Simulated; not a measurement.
## InAs: a changed input and its effect

System: InAs (F-43m, 2 atoms in the cell).
Method of run A: Kohn-Sham DFT of a periodic cell, wPBEh, built-in PAW, no spin polarisation.

The structure derives from an entry of the Crystallography Open Database. Text and figures count atoms from 1; the logs count them from 0 in places.

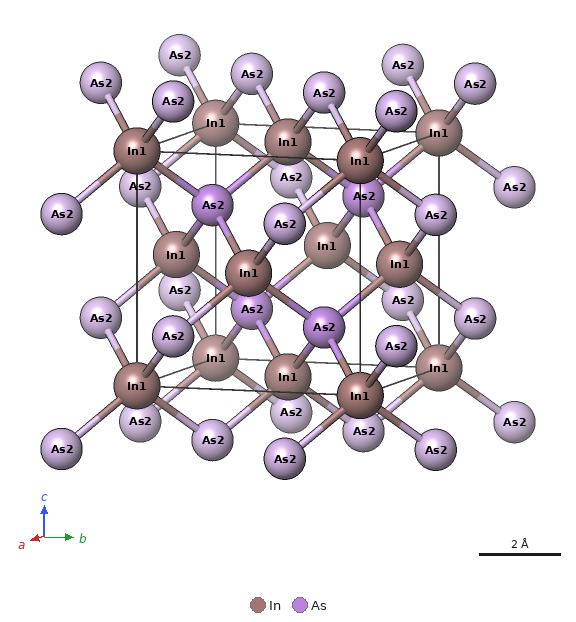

Figure 1. The structure (ball-and-stick view of the cell 4 times as large as that of the calculation, set on its symmetry axes, seen slightly off an axis; neighbours outside the cell are drawn fainter; atoms are numbered from 1 in the order of the input). Near neighbours in the crystal (not all of them lie inside the picture): In has 4 As at 2.56 Å; As has 4 In at 2.56 Å.

The input, run A:
```yaml
crystal:
  lattice:
    - [0.0, 2.9563908761, 2.9563908761]
    - [2.9563908761, 0.0, 2.9563908761]
    - [2.9563908761, 2.9563908761, 0.0]
  atoms:
    - { symbol: In, position: [0.0, 0.0, 0.0] }
    - { symbol: As, position: [0.75, 0.75, 0.75] }
hamiltonian:
  xc: wpbeh
  pseudopotentials: { kind: paw }
kpoints:
  mp_grid: { grid: [4, 4, 4] }
scf:
  occupations: { method: fermi_dirac, width: 0.05 }
output:
  forces: true
  stress: true
  eigenvalues: true
```

Command:
```bash
dft run input.yaml --threads 2 --pin off --max-ram 5632MiB --backend cpu --events-out ev --progress --plain --runs-dir out
```

Hardware: 2 threads of Arm Neoverse V2, 24 GiB of memory available, shared host.

Output, shortened to warnings, some set-up lines, iterations and results (run A):
```
Warning: output.stress: scf.convergence.dr2_threshold = 1e-7 eV (the SCF's general default) is looser than the 2e-10 eV advised for a printed stress (1e-10 eV for each atom of the cell: 2). What an SCF threshold leaves in a stress goes as its square root, and in the free energy as the threshold itself, and one threshold admits the most on a small cell: of the crystals measured, under no hybrid …
Warning: output.stress: scf.exx.energy_threshold = 1e-6 eV is looser than the 2e-8 eV advised for a stress under a hybrid functional (1e-8 eV for each atom of the cell: 2). Every SCF of the exchange loop can meet its threshold on dr2 while the loop round them stops early: no threshold on dr2 bounds what that leaves in the stress. Set scf.exx.energy_threshold to 2e-8 eV or tighter. The threshold …
Basis set: ecut = 420 eV, 965 PW (Γ), exchange–correlation on 60×60×60 points (8 copies of the dense FFT grid, shifted against one another)
Symmetry: 24 space group operations
k-points: 8 of 64 (time reversal used)
Initial density: superposition of atomic densities (neutral atoms: chi_scale 0, normalization atom), corrected by the library's trained network
[...]
SCF iter   1: F=—  HF=-10451.032503 eV  |F-HF|=—  |Δ(HF+E_count)|=         —  Δρ=1.22e-3  dr2=1.08e-3  ethr=1.77e-3  ⟨swp⟩=6.5  Hψ=625  notcnv=0
SCF iter   2: F=—  HF=-10451.031052 eV  |F-HF|=—  |Δ(HF+E_count)|=   1.45e-3  Δρ=5.82e-4  dr2=1.86e-4  ethr=3.86e-6  ⟨swp⟩=4.9  Hψ=476  notcnv=0
SCF iter   3: F=—  HF=-10451.030998 eV  |F-HF|=—  |Δ(HF+E_count)|=   5.43e-5  Δρ=2.10e-4  dr2=1.35e-5  ethr=4.87e-8  ⟨swp⟩=3.5  Hψ=633  notcnv=0
SCF iter   4: F=—  HF=-10451.031002 eV  |F-HF|=—  |Δ(HF+E_count)|=   3.53e-6  Δρ=8.16e-5  dr2=1.68e-6  ethr=4.82e-8  ⟨swp⟩=2.6  Hψ=263  notcnv=0
SCF iter   5: F=—  HF=-10451.031003 eV  |F-HF|=—  |Δ(HF+E_count)|=   9.15e-7  Δρ=1.28e-5  dr2=3.33e-8  ethr=6.00e-9  ⟨swp⟩=3.9  Hψ=339  notcnv=0
[... 9 lines ...]
SCF iter   1: F=—  HF=-10456.308088 eV  |F-HF|=—  |Δ(HF+E_count)|=         —  Δρ=6.54e-5  dr2=1.22e-6  ethr=1.00e-6  ⟨swp⟩=4.2  Hψ=331  notcnv=0
SCF iter   2: F=—  HF=-10456.308089 eV  |F-HF|=—  |Δ(HF+E_count)|=   7.48e-7  Δρ=3.23e-5  dr2=3.47e-7  ethr=4.07e-9  ⟨swp⟩=4.0  Hψ=461  notcnv=0
SCF iter   3: F=—  HF=-10456.308089 eV  |F-HF|=—  |Δ(HF+E_count)|=   4.51e-8  Δρ=6.99e-6  dr2=6.35e-8  ethr=1.23e-9  ⟨swp⟩=3.0  Hψ=287  notcnv=0
SCF iter   4: F=-10456.308089 eV  HF=-10456.308089 eV  |F-HF|=3.45e-9  |Δ(HF+E_count)|=   2.76e-8  Δρ=2.93e-6  dr2=5.17e-9  ethr=2.00e-10  ⟨swp⟩=3.5  Hψ=327  notcnv=0  defer=1
SCF 3 converged in 4 iterations: F = -10456.308089 eV  dr2 = 5.17e-9
  Residual-converged pass: ⟨swp⟩=3.2  Hψ=367  notcnv=0  max |occ|·‖R‖ = 2.2e-6 eV (tolerance 2.4e-6 eV)  dr2=4.47e-9  dr2_onsite=7.81e-10  max |Δocc| = 3.6e-15
hybrid outer 2: dexx = +4.775e-7 eV, tail = 2.37e-8 eV, Δε = 3.99e-3 eV (about 1.65e-4 eV left of the loop's levels)
hybrid SCF converged: 2 outer / 9 inner (+7 warm-up), last move |dexx| = 4.77e-7 eV, tail = 2.37e-8 eV
Stability not checked: this state was not tested for a lower state beside it, because the functional holds exact exchange (a hybrid, or Hartree-Fock), whose exchange loop this test does not read (fock_operator; see scf.lower_state_search)
Free energy (F): -10456.308089 eV
Frozen-core exchange: fock
Harris-Foulkes:  -10456.308089 eV  (|F-HF|=3.45e-9)
Internal energy: -10456.308082 eV  (E = F + TS)
E sigma→0 (E₀):  -10456.308085 eV
Entropy (-TS):   -0.000007 eV (-0.004 meV/atom)
Fermi energy:    8.911712 eV
--- Per-component energies (eV) ---
  E_band       = -353.474148
  E_kinetic    = 349.430594
  E_local      = -3186.749784  (includes V_loc(G=0)·N_el)
  E_nonlocal   = -303.139016
  E_hartree    = 1554.411198
  E_xc         = -235.655169
  E_vxc        = -143.829653  (∫ρ·V_xc dr)
  E_exx        = -93.813211  (= α·E_x^exact, valence–valence)
  E_paw        = -5959.934938  (= ΣΔE_a)
  E_vpaw       = 9.621114  (= ΣTr[D̂ρ^β])
  E_aug_tail   = 0.000034  (compensation charges beyond the density's cutoff)
  E_ewald      = -2580.476995
  E_core_change = -0.380783  (= ΣΔE_core)
  E_smearing   = -0.000007  (= −TS)
  E_closure    = -0.000012  (closes the sum)
  Σ components = -10456.308089   (vs F -10456.308089, Δ=-1.82e-12)
--- Forces (eV/Å), atoms counted from 1 ---
  atom   1  In    -0.00000000     0.00000000    -0.00000000
  atom   2  As     0.00000000     0.00000000     0.00000000
  max |Σ_I F_I| component: 2.33e-16 eV/Å
--- Stress (GPa, compression-positive) ---
        7.719335      -0.000000      -0.000000
        0.000000       7.719335       0.000000
       -0.000000       0.000000       7.719335
  P = ⅓ Tr σ = 7.7193 GPa (77.193 kbar)
```

The input of run B differs as follows (lines with − go, lines with + come):
```diff
-    - [0.0, 2.9563908761, 2.9563908761]
-    - [2.9563908761, 0.0, 2.9563908761]
-    - [2.9563908761, 2.9563908761, 0.0]
+    - [0.0, 2.9772112161, 2.9772112161]
+    - [2.9772112161, 0.0, 2.9772112161]
+    - [2.9772112161, 2.9772112161, 0.0]
```

How does run B compare with run A?

With the same functional and potentials, run B lies 23.3 meV per atom lower. The gap on the mesh goes from 0.89 to 0.77 eV. The pressure goes from 7.72 to 5.87 GPa. The volume per atom goes from 25.84 to 26.39 Å³. The cell is scaled evenly with the atoms at fixed fractional positions, so −ΔP/Δ ln V estimates the bulk modulus midway between the two volumes: about 88 GPa. The SCF takes 18 iterations against 16. The plane waves at Γ go from 965 to 1037.

Output, shortened to warnings, some set-up lines, iterations and results (run B):
```
Warning: output.stress: scf.convergence.dr2_threshold = 1e-7 eV (the SCF's general default) is looser than the 2e-10 eV advised for a printed stress (1e-10 eV for each atom of the cell: 2). What an SCF threshold leaves in a stress goes as its square root, and in the free energy as the threshold itself, and one threshold admits the most on a small cell: of the crystals measured, under no hybrid …
Warning: output.stress: scf.exx.energy_threshold = 1e-6 eV is looser than the 2e-8 eV advised for a stress under a hybrid functional (1e-8 eV for each atom of the cell: 2). Every SCF of the exchange loop can meet its threshold on dr2 while the loop round them stops early: no threshold on dr2 bounds what that leaves in the stress. Set scf.exx.energy_threshold to 2e-8 eV or tighter. The threshold …
Basis set: ecut = 420 eV, 1037 PW (Γ), exchange–correlation on 60×60×60 points (8 copies of the dense FFT grid, shifted against one another)
Symmetry: 24 space group operations
k-points: 8 of 64 (time reversal used)
Initial density: superposition of atomic densities (neutral atoms: chi_scale 0, normalization atom), corrected by the library's trained network
[...]
SCF iter   1: F=—  HF=-10451.095735 eV  |F-HF|=—  |Δ(HF+E_count)|=         —  Δρ=1.50e-3  dr2=1.80e-3  ethr=1.77e-3  ⟨swp⟩=6.6  Hψ=627  notcnv=0
SCF iter   2: F=—  HF=-10451.094096 eV  |F-HF|=—  |Δ(HF+E_count)|=   1.64e-3  Δρ=7.06e-4  dr2=2.33e-4  ethr=6.43e-6  ⟨swp⟩=5.0  Hψ=462  notcnv=0
SCF iter   3: F=—  HF=-10451.094030 eV  |F-HF|=—  |Δ(HF+E_count)|=   6.63e-5  Δρ=2.80e-4  dr2=2.42e-5  ethr=8.33e-7  ⟨swp⟩=3.6  Hψ=296  notcnv=0
SCF iter   4: F=—  HF=-10451.094039 eV  |F-HF|=—  |Δ(HF+E_count)|=   9.12e-6  Δρ=9.91e-5  dr2=2.36e-6  ethr=8.63e-9  ⟨swp⟩=3.6  Hψ=618  notcnv=0
SCF iter   5: F=—  HF=-10451.094039 eV  |F-HF|=—  |Δ(HF+E_count)|=   1.89e-7  Δρ=1.51e-5  dr2=4.79e-8  ethr=8.45e-9  ⟨swp⟩=3.0  Hψ=349  notcnv=0
[... 11 lines ...]
SCF iter   2: F=—  HF=-10456.354656 eV  |F-HF|=—  |Δ(HF+E_count)|=   1.13e-6  Δρ=2.27e-5  dr2=2.28e-7  ethr=1.88e-9  ⟨swp⟩=4.0  Hψ=497  notcnv=0
SCF iter   3: F=—  HF=-10456.354656 eV  |F-HF|=—  |Δ(HF+E_count)|=   6.17e-8  Δρ=5.55e-6  dr2=9.24e-8  ethr=4.73e-10  ⟨swp⟩=3.0  Hψ=316  notcnv=0
SCF iter   4: F=—  HF=-10456.354657 eV  |F-HF|=—  |Δ(HF+E_count)|=   6.02e-7  Δρ=9.96e-6  dr2=4.97e-8  ethr=2.89e-11  ⟨swp⟩=5.0  Hψ=550  notcnv=0
SCF iter   5: F=-10456.354657 eV  HF=-10456.354657 eV  |F-HF|=3.07e-9  |Δ(HF+E_count)|=   1.91e-8  Δρ=2.31e-6  dr2=3.02e-9  ethr=2.89e-11  ⟨swp⟩=4.0  Hψ=356  notcnv=0
SCF 3 converged in 5 iterations: F = -10456.354657 eV  dr2 = 3.02e-9
  Residual-converged pass: ⟨swp⟩=3.0  Hψ=301  notcnv=0  max |occ|·‖R‖ = 2.4e-6 eV (tolerance 2.4e-6 eV)  dr2=3.02e-9  dr2_onsite=3.84e-9  max |Δocc| = 3.5e-15
hybrid outer 2: dexx = +7.029e-7 eV, tail = 2.97e-8 eV, Δε = 2.01e-3 eV (about 8.35e-5 eV left of the loop's levels)
hybrid SCF converged: 2 outer / 11 inner (+7 warm-up), last move |dexx| = 7.03e-7 eV, tail = 2.97e-8 eV
Stability not checked: this state was not tested for a lower state beside it, because the functional holds exact exchange (a hybrid, or Hartree-Fock), whose exchange loop this test does not read (fock_operator; see scf.lower_state_search)
Free energy (F): -10456.354657 eV
Frozen-core exchange: fock
Harris-Foulkes:  -10456.354657 eV  (|F-HF|=3.07e-9)
Internal energy: -10456.354635 eV  (E = F + TS)
E sigma→0 (E₀):  -10456.354646 eV
Entropy (-TS):   -0.000022 eV (-0.011 meV/atom)
Fermi energy:    8.548482 eV
--- Per-component energies (eV) ---
  E_band       = -360.591759
  E_kinetic    = 348.712754
  E_local      = -3215.286090  (includes V_loc(G=0)·N_el)
  E_nonlocal   = -303.156076
  E_hartree    = 1565.269630
  E_xc         = -235.395341
  E_vxc        = -143.490035  (∫ρ·V_xc dr)
  E_exx        = -93.741624  (= α·E_x^exact, valence–valence)
  E_paw        = -5959.946031  (= ΣΔE_a)
  E_vpaw       = 9.570029  (= ΣTr[D̂ρ^β])
  E_aug_tail   = 0.000035  (compensation charges beyond the density's cutoff)
  E_ewald      = -2562.431111
  E_core_change = -0.380783  (= ΣΔE_core)
  E_smearing   = -0.000022  (= −TS)
  E_closure    = 0.000004  (closes the sum)
  Σ components = -10456.354657   (vs F -10456.354657, Δ=1.82e-12)
--- Forces (eV/Å), atoms counted from 1 ---
  atom   1  In    -0.00000000     0.00000000     0.00000000
  atom   2  As     0.00000000    -0.00000000    -0.00000000
  max |Σ_I F_I| component: 2.52e-16 eV/Å
--- Stress (GPa, compression-positive) ---
        5.869396       0.000000      -0.000000
       -0.000000       5.869396       0.000000
       -0.000000       0.000000       5.869396
  P = ⅓ Tr σ = 5.8694 GPa (58.694 kbar)
```

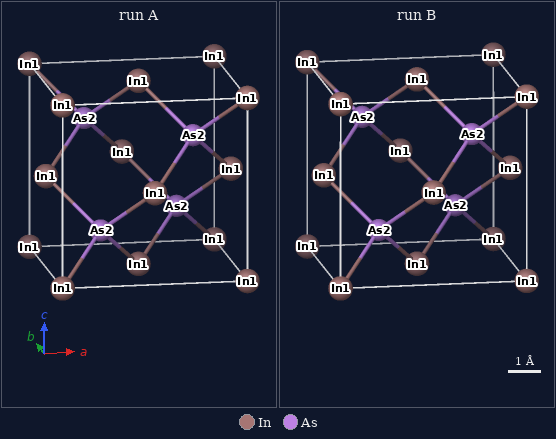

Figure 2. The two input geometries at one scale (ball-and-stick view of the cell 4 times as large as that of the calculation, set on its symmetry axes, seen slightly off an axis). The atoms keep their places relative to the cell (all moves are under 0.005 Å). The drawn cell changes as follows: a = b = c 5.913 → 5.954 Å (+0.7 %); the volume changes by +2.1 %. Among the contacts that change: In1–As2 2.560 → 2.578 Å.

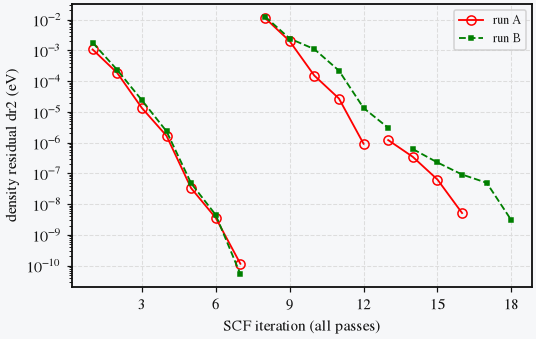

Figure 3. Convergence of the two runs: density residual dr2 against the SCF iteration. A break in a curve parts two SCF passes. Run A takes 16 iterations in all, and run B takes 18.

The two runs side by side:

| quantity | run A | run B |
| --- | --- | --- |
| outcome | converged | converged |
| free energy per atom (eV) | −5228.1540 | −5228.1773 |
| gap on the mesh (eV) | 0.89 | 0.77 |
| pressure (GPa) | 7.72 | 5.87 |
| volume per atom (Å³) | 25.84 | 26.39 |
| largest force (eV/Å) | 0.000 | 0.000 |
| SCF iterations | 16 | 18 |
| irreducible k-points | 8 | 8 |
| plane waves at Γ | 965 | 1037 |
| wall time (shared host) | 9.7 s | 9.8 s |

For both runs: Warnings: the exchange loop's threshold is looser than advised for the stress; the SCF threshold is looser than advised for the printed stress. For run A: The cell is under a pressure of 7.7 GPa at this level, so it is not at its volume of zero pressure. For run B: The cell is under a pressure of 5.9 GPa at this level, so it is not at its volume of zero pressure.
